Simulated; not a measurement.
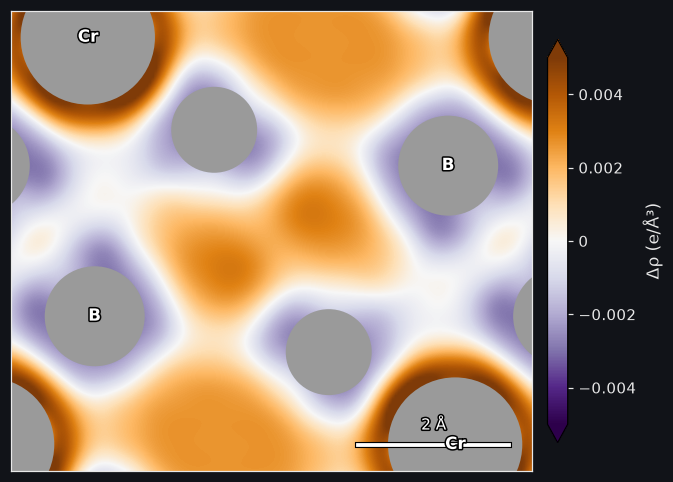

CrB4: difference of two self-consistent densities at the same geometry, ρ(PBEsol) − ρ(PBE), on the (111) plane of the conventional cell. Grey discs cover the cores, where the PAW densities can't be compared. Cores are masked to 0.9 Å (Cr) and 0.7 Å (B).

Space group Immm; not relaxed (largest force 0.4 eV/Å); spin-polarised.

Both runs: unnamed code, scalar-relativistic, plane waves and PAW, same cutoff, k-points and PAW files (made with PBE).

How does the change of level move the electrons?

Against PBE, and outside the masked cores, the largest gain lies at the edge of the masked core of Cr, and the largest loss, 0.006 e/Å³, lies 0.9 Å from a boron nucleus.
Bader charges are Cr +0.94 and B −0.23 e with PBE and Cr +0.88 and B −0.22 e with PBEsol. Among metals such charges hang on how the charge between the atoms is shared out.
At this volume the pressure is −2 GPa with PBE and −7 GPa with PBEsol.

Run times: 74 s (PBEsol) and 89 s (base cell), on 2 threads of Arm Neoverse N1, on a shared host.
